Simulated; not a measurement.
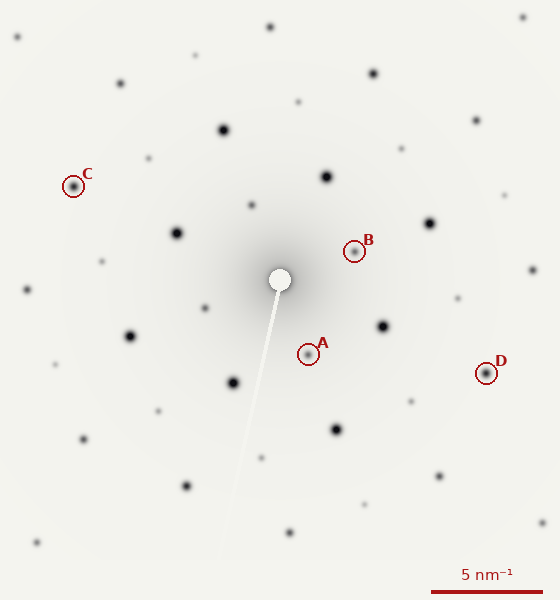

Kinematic zone-axis pattern, calculated for 100 keV electrons with B = 0.8 Å². The zone axis points towards the electron source and the pattern is seen from the source side.

Crystal: NaAg2, space group Fd-3m (No. 227), a = 7.80 Å. Structure: coordinates from a relaxation (final pressure about 5 GPa) with DFT, PAW plane waves, pbe.

| atom | site | symmetry | x | y | z |
| --- | --- | --- | --- | --- | --- |
| Ag | 16c | .-3m | 0.1250 | 0.6250 | 0.6250 |
| Na | 8b | -43m | 0.5000 | 0.0000 | 0.0000 |

Spot A is indexed -2 2 0 and spot B -2 -2 0.

### What are the indices of the remaining marked spots?

C = −2A − 2B = 8 0 0 (d = 0.975 Å). D = 2A + 2B = -8 0 0 (d = 0.975 Å).

### Which zone axis is this?

The cross product of A and B is parallel to [001]; every spot obeys hu + kv + lw = 0.

Cost: the run behind this (6 atoms in its input) took 18 s (wall time) on 2 threads (processor not recorded). Launch command: `dft run input.yaml --threads 2 --pin off --max-ram 2560MiB --backend cpu --events-out ev --progress --plain --runs-dir out`. The program was a development build.
